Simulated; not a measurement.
# What a change does: single-point calculation on InSe

System: InSe (P6₃/mmc, 8 atoms in the cell).
Method of the first run: DFT, PBE, plane waves, PAW, no spin polarisation.

The structure comes from a database or a generator, so it may or may not be a known phase. Text and figures count atoms from 1; the logs count them from 0 in places.

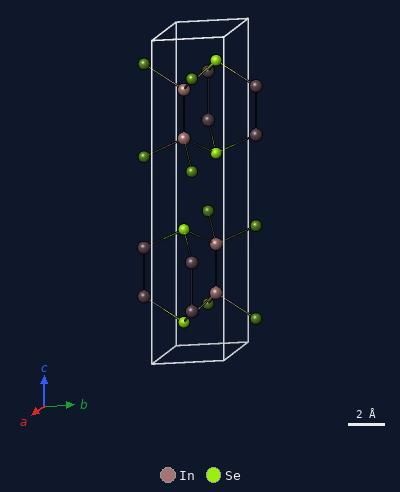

Figure 1. The input geometry (ball-and-stick view of the cell of the calculation, seen slightly off an axis; neighbours outside the cell are drawn fainter). An atom can appear more than once, as a periodic image.

**Input file, the first run**
```yaml
crystal:
  lattice:
    - [4.086276634, 0.0, 0.0]
    - [-2.043138317, 3.538819372, 0.0]
    - [0.0, 0.0, 18.7098134137]
  atoms:
    - { symbol: In, position: [0.3333333333, 0.6666666667, 0.174545433] }
    - { symbol: In, position: [0.6666666667, 0.3333333333, 0.674545433] }
    - { symbol: In, position: [0.3333333333, 0.6666666667, 0.325454567] }
    - { symbol: In, position: [0.6666666667, 0.3333333333, 0.825454567] }
    - { symbol: Se, position: [0.3333333333, 0.6666666667, 0.6065304898] }
    - { symbol: Se, position: [0.6666666667, 0.3333333333, 0.1065304898] }
    - { symbol: Se, position: [0.3333333333, 0.6666666667, 0.8934695102] }
    - { symbol: Se, position: [0.6666666667, 0.3333333333, 0.3934695102] }
basis:
  ecutwfc: 420
kpoints:
  mp_grid: { grid: [12, 12, 2] }
hamiltonian:
  xc: pbe
scf:
  occupations: { method: gaussian, width: 0.02 }
  initial_density: { chi_scale: 0.3 }
output:
  forces: true
  eigenvalues: true
  stress: true
```

Launched with:
```bash
dft run input.yaml --threads 1 --pin off --max-ram 2560MiB --backend cpu --events-out ev --progress --plain --runs-dir out
```

Hardware: 1 thread of Intel Xeon @ 2.90GHz (Ice Lake), 16 GiB of memory available, shared host.

**Output, shortened to warnings, some set-up lines, iterations and results (the first run)**
```
Basis set: ecut = 420 eV, 5223 PW (Γ), exchange–correlation on 60×60×256 points (8 copies of the dense FFT grid, shifted against one another)
Symmetry: 24 space group operations
k-points: 38 of 288
Initial density: superposition of atomic densities (chi_scale 0.3, normalization cell, long waves kept whole (reshape's long-wave potential 2.56 eV rms))
[...]
SCF iter   1: F=—  HF=-44343.808875 eV  |F-HF|=—  |Δ(HF+E_count)|=         —  Δρ=1.57e-1  dr2=4.28e2  ethr=3.10e-3  ⟨swp⟩=8.4  Hψ=12626  notcnv=0  defer=9
SCF iter   2: F=—  HF=-44539.371141 eV  |F-HF|=—  |Δ(HF+E_count)|=    1.96e2  Δρ=4.01e-1  dr2=2.12e3  ethr=3.10e-3  ⟨swp⟩=15.2  Hψ=27397  notcnv=0  defer=244  recentre
SCF iter   3: F=—  HF=-44276.028185 eV  |F-HF|=—  |Δ(HF+E_count)|=    2.63e2  Δρ=6.15e-2  dr2=9.83e0  ethr=3.10e-3  ⟨swp⟩=12.1  Hψ=17108  notcnv=0  defer=191
SCF iter   4: F=—  HF=-44273.105300 eV  |F-HF|=—  |Δ(HF+E_count)|=    2.92e0  Δρ=3.28e-2  dr2=3.30e0  ethr=3.10e-3  ⟨swp⟩=4.4  Hψ=5315  notcnv=0  defer=190
SCF iter   5: F=—  HF=-44272.190606 eV  |F-HF|=—  |Δ(HF+E_count)|=   9.15e-1  Δρ=1.70e-2  dr2=9.67e-1  ethr=2.85e-3  ⟨swp⟩=2.9  Hψ=4221  notcnv=0  defer=189
SCF iter   6: F=—  HF=-44271.918230 eV  |F-HF|=—  |Δ(HF+E_count)|=   2.72e-1  Δρ=4.03e-3  dr2=7.93e-2  ethr=8.34e-4  ⟨swp⟩=3.8  Hψ=4855  notcnv=0  defer=151
SCF iter   7: F=—  HF=-44271.905248 eV  |F-HF|=—  |Δ(HF+E_count)|=   1.30e-2  Δρ=2.15e-3  dr2=1.95e-2  ethr=6.84e-5  ⟨swp⟩=4.1  Hψ=4691  notcnv=0  defer=150
SCF iter   8: F=—  HF=-44271.903326 eV  |F-HF|=—  |Δ(HF+E_count)|=   1.92e-3  Δρ=6.48e-4  dr2=1.70e-3  ethr=1.69e-5  ⟨swp⟩=3.2  Hψ=4041  notcnv=0  defer=148
SCF iter   9: F=—  HF=-44271.902987 eV  |F-HF|=—  |Δ(HF+E_count)|=   3.40e-4  Δρ=2.16e-4  dr2=1.82e-4  ethr=1.47e-6  ⟨swp⟩=2.1  Hψ=3870  notcnv=0  defer=146
SCF iter  10: F=—  HF=-44271.902951 eV  |F-HF|=—  |Δ(HF+E_count)|=   3.54e-5  Δρ=1.47e-5  dr2=4.83e-7  ethr=1.57e-7  ⟨swp⟩=2.1  Hψ=3856  notcnv=0  defer=146
SCF iter  11: F=—  HF=-44271.903080 eV  |F-HF|=—  |Δ(HF+E_count)|=   1.29e-4  Δρ=4.69e-6  dr2=2.05e-7  ethr=8.62e-11  ⟨swp⟩=15.9  Hψ=15284  notcnv=0
SCF iter  12: F=-44271.903080 eV  HF=-44271.903080 eV  |F-HF|=1.43e-8  |Δ(HF+E_count)|=   4.78e-8  Δρ=1.42e-6  dr2=2.44e-8  ethr=8.62e-11  ⟨swp⟩=4.1  Hψ=7766  notcnv=0
SCF 1 converged in 12 iterations: F = -44271.903080 eV  dr2 = 2.44e-8
SCF converged after 12 iterations
Free energy (F): -44271.903080 eV
Harris-Foulkes:  -44271.903080 eV  (|F-HF|=1.43e-8)
Internal energy: -44271.903080 eV  (E = F + TS)
E sigma→0 (E₀):  -44271.903080 eV
Fermi energy:    5.605696 eV
--- Per-component energies (eV) ---
  E_band       = -2013.179986
  E_kinetic    = 1441.191085
  E_local      = -17612.402317  (includes V_loc(G=0)·N_el)
  E_nonlocal   = -914.020103
  E_hartree    = 8098.519937
  E_xc         = -1275.342423
  E_vxc        = -786.069140  (∫ρ·V_xc dr)
  E_paw        = -24265.641896  (= ΣΔE_a)
  E_vpaw       = -338.914854  (= ΣTr[D̂ρ^β])
  E_aug_tail   = -0.002320  (compensation charges beyond the density's cutoff)
  E_ewald      = -9744.205043
  E_smearing   = -0.000000  (= −TS)
  E_closure    = -0.000000  (closes the sum)
  Σ components = -44271.903080   (vs F -44271.903080, Δ=0.00e0)
--- Forces (eV/Å), atoms counted from 1 ---
  atom   1  In    -0.00000000     0.00000000    -0.00438857
  atom   2  In    -0.00000000    -0.00000000    -0.00438857
  atom   3  In    -0.00000000     0.00000000     0.00438857
  atom   4  In     0.00000000     0.00000000     0.00438857
  atom   5  Se    -0.00000000     0.00000000    -0.00728552
  atom   6  Se    -0.00000000    -0.00000000    -0.00728552
  atom   7  Se    -0.00000000     0.00000000     0.00728552
  atom   8  Se    -0.00000000    -0.00000000     0.00728552
  max |Σ_I F_I| component: 3.93e-17 eV/Å
--- Stress (GPa, compression-positive) ---
        0.026375      -0.000000      -0.000000
        0.000000       0.026375       0.000000
       -0.000000       0.000000       0.046754
  P = ⅓ Tr σ = 0.0332 GPa (0.332 kbar)
```

For the second run the input was changed thus:
```diff
-    - [4.086276634, 0.0, 0.0]
-    - [-2.043138317, 3.538819372, 0.0]
-    - [0.0, 0.0, 18.7098134137]
+    - [4.0894933839, 0.0, 0.0]
+    - [-2.044746692, 3.5416051591, 0.0]
+    - [0.0, 0.0, 19.8012145963]
-    - { symbol: In, position: [0.3333333333, 0.6666666667, 0.174545433] }
-    - { symbol: In, position: [0.6666666667, 0.3333333333, 0.674545433] }
-    - { symbol: In, position: [0.3333333333, 0.6666666667, 0.325454567] }
-    - { symbol: In, position: [0.6666666667, 0.3333333333, 0.825454567] }
-    - { symbol: Se, position: [0.3333333333, 0.6666666667, 0.6065304898] }
-    - { symbol: Se, position: [0.6666666667, 0.3333333333, 0.1065304898] }
-    - { symbol: Se, position: [0.3333333333, 0.6666666667, 0.8934695102] }
-    - { symbol: Se, position: [0.6666666667, 0.3333333333, 0.3934695102] }
+    - { symbol: In, position: [0.3333333333, 0.6666666667, 0.1786127577] }
+    - { symbol: In, position: [0.6666666667, 0.3333333333, 0.6786127577] }
+    - { symbol: In, position: [0.3333333333, 0.6666666667, 0.3213872423] }
+    - { symbol: In, position: [0.6666666667, 0.3333333333, 0.8213872423] }
+    - { symbol: Se, position: [0.3333333333, 0.6666666667, 0.6143424129] }
+    - { symbol: Se, position: [0.6666666667, 0.3333333333, 0.1143424129] }
+    - { symbol: Se, position: [0.3333333333, 0.6666666667, 0.8856575871] }
+    - { symbol: Se, position: [0.6666666667, 0.3333333333, 0.3856575871] }
+  dispersion: d4
-  initial_density: { chi_scale: 0.3 }
```

How does the second run compare with the first run?

The total energies belong to different models, so their difference says nothing on which is more stable or more accurate. The gap on the mesh goes from 0.80 to 1.02 eV. The pressure goes from 0.03 to −1.31 GPa. The largest force goes from 0.007 to 0.053 eV/Å. The volume per atom goes from 33.82 to 35.85 Å³. The SCF takes 7 iterations against 12. The plane waves at Γ go from 5223 to 5563. On the same kind of shared host the second run took about 0.47 times as long. The two runs start from different initial densities, which also moves the count.

**Output, shortened to warnings, some set-up lines, iterations and results (the second run)**
```
Basis set: ecut = 420 eV, 5563 PW (Γ), exchange–correlation on 60×60×270 points (8 copies of the dense FFT grid, shifted against one another)
Symmetry: 24 space group operations
k-points: 38 of 288
Initial density: superposition of atomic densities (neutral atoms: chi_scale 0, normalization atom), corrected by the library's trained network
[...]
SCF iter   1: F=—  HF=-44274.017676 eV  |F-HF|=—  |Δ(HF+E_count)|=         —  Δρ=1.95e-3  dr2=1.95e-2  ethr=1.77e-3  ⟨swp⟩=6.1  Hψ=10264  notcnv=0  defer=1
SCF iter   2: F=—  HF=-44274.012927 eV  |F-HF|=—  |Δ(HF+E_count)|=   4.75e-3  Δρ=8.17e-4  dr2=2.62e-3  ethr=1.68e-5  ⟨swp⟩=2.0  Hψ=4682  notcnv=0  defer=290
SCF iter   3: F=—  HF=-44274.013072 eV  |F-HF|=—  |Δ(HF+E_count)|=   1.44e-4  Δρ=4.10e-4  dr2=6.39e-4  ethr=2.25e-6  ⟨swp⟩=2.7  Hψ=3687  notcnv=0  defer=176
SCF iter   4: F=—  HF=-44274.013353 eV  |F-HF|=—  |Δ(HF+E_count)|=   2.81e-4  Δρ=7.94e-5  dr2=2.32e-5  ethr=5.51e-7  ⟨swp⟩=2.0  Hψ=3074  notcnv=0  defer=176
SCF iter   5: F=—  HF=-44274.013448 eV  |F-HF|=—  |Δ(HF+E_count)|=   9.50e-5  Δρ=2.21e-5  dr2=2.15e-6  ethr=2.00e-8  ⟨swp⟩=2.0  Hψ=3814  notcnv=0  defer=176
SCF iter   6: F=—  HF=-44274.013450 eV  |F-HF|=—  |Δ(HF+E_count)|=   1.98e-6  Δρ=7.91e-6  dr2=1.75e-7  ethr=1.86e-9  ⟨swp⟩=2.0  Hψ=3814  notcnv=0  defer=176
SCF iter   7: F=-44274.013450 eV  HF=-44274.013450 eV  |F-HF|=2.37e-8  |Δ(HF+E_count)|=   2.47e-7  Δρ=1.78e-6  dr2=8.50e-9  ethr=8.62e-11  ⟨swp⟩=8.6  Hψ=10129  notcnv=0
SCF 1 converged in 7 iterations: F = -44274.013450 eV  dr2 = 8.50e-9
SCF converged after 7 iterations
Free energy (F): -44274.013450 eV
Harris-Foulkes:  -44274.013450 eV  (|F-HF|=2.37e-8)
Internal energy: -44274.013450 eV  (E = F + TS)
E sigma→0 (E₀):  -44274.013450 eV
Fermi energy:    4.965539 eV
--- Per-component energies (eV) ---
  E_band       = -2083.667619
  E_kinetic    = 1440.919067
  E_local      = -18952.028401  (includes V_loc(G=0)·N_el)
  E_nonlocal   = -914.013737
  E_hartree    = 8733.124722
  E_xc         = -1275.173929
  E_vxc        = -785.834403  (∫ρ·V_xc dr)
  E_paw        = -24265.665773  (= ΣΔE_a)
  E_vpaw       = -338.958445  (= ΣTr[D̂ρ^β])
  E_aug_tail   = -0.002319  (compensation charges beyond the density's cutoff)
  E_ewald      = -9039.057365
  E_disp       = -2.115716  (pairwise vdW)
  E_smearing   = -0.000000  (= −TS)
  E_closure    = -0.000000  (closes the sum)
  Σ components = -44274.013450   (vs F -44274.013450, Δ=0.00e0)
--- Forces (eV/Å), atoms counted from 1 ---
  atom   1  In     0.00000000    -0.00000000     0.05261797
  atom   2  In     0.00000000     0.00000000     0.05261797
  atom   3  In     0.00000000    -0.00000000    -0.05261797
  atom   4  In    -0.00000000     0.00000000    -0.05261797
  atom   5  Se     0.00000000    -0.00000000     0.02891593
  atom   6  Se    -0.00000000     0.00000000     0.02891593
  atom   7  Se     0.00000000    -0.00000000    -0.02891593
  atom   8  Se    -0.00000000     0.00000000    -0.02891593
  max |Σ_I F_I| component: 1.73e-17 eV/Å
--- Stress (GPa, compression-positive) ---
       -1.341571       0.000000       0.000000
        0.000000      -1.341571       0.000000
        0.000000       0.000000      -1.244565
  P = ⅓ Tr σ = -1.3092 GPa (-13.092 kbar)
```

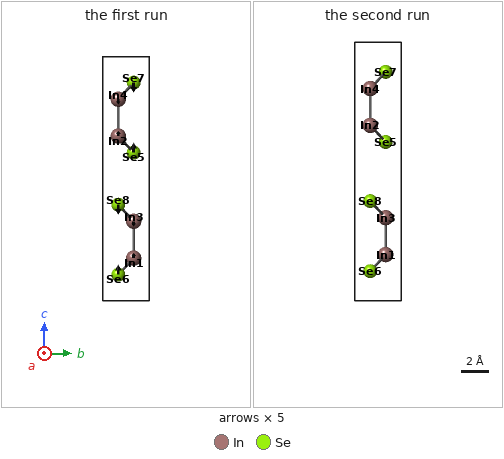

Figure 2. The two input geometries at one scale (ball-and-stick view of the cell of the calculation, along the a axis). The black arrows on the first give the shifts of the atoms relative to the cell, with their mean removed, magnified 5 times. The largest moves relative to the cell, 0.15 Å, are those of Se5, Se6, Se7 and Se8. By element the largest moves are Se 0.15 Å, In 0.08 Å. (The mean shift of all atoms is removed.) The volume changes by +6.0 %, with a = b 4.086 → 4.089 Å (+0.1 %), c 18.710 → 19.801 Å (+5.8 %).

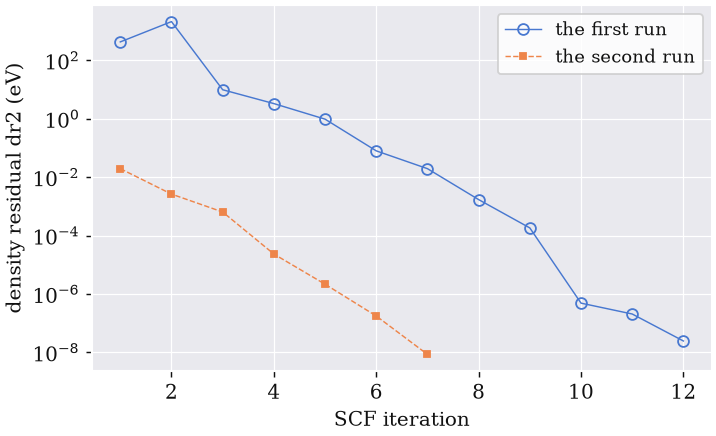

Figure 3. Convergence of the two runs: density residual dr2 against the SCF iteration. The first run takes 12 iterations in all, and the second run takes 7.

**The two runs side by side**

```tsv
quantity	the first run	the second run
outcome	converged	converged
free energy per atom (eV)	−5533.9879	−5534.2517
gap on the mesh (eV)	0.80	1.02
pressure (GPa)	0.03	−1.31
volume per atom (Å³)	33.82	35.85
largest force (eV/Å)	0.007	0.053
SCF iterations	12	7
irreducible k-points	38	38
plane waves at Γ	5223	5563
wall time (shared host)	71 s	34 s
```
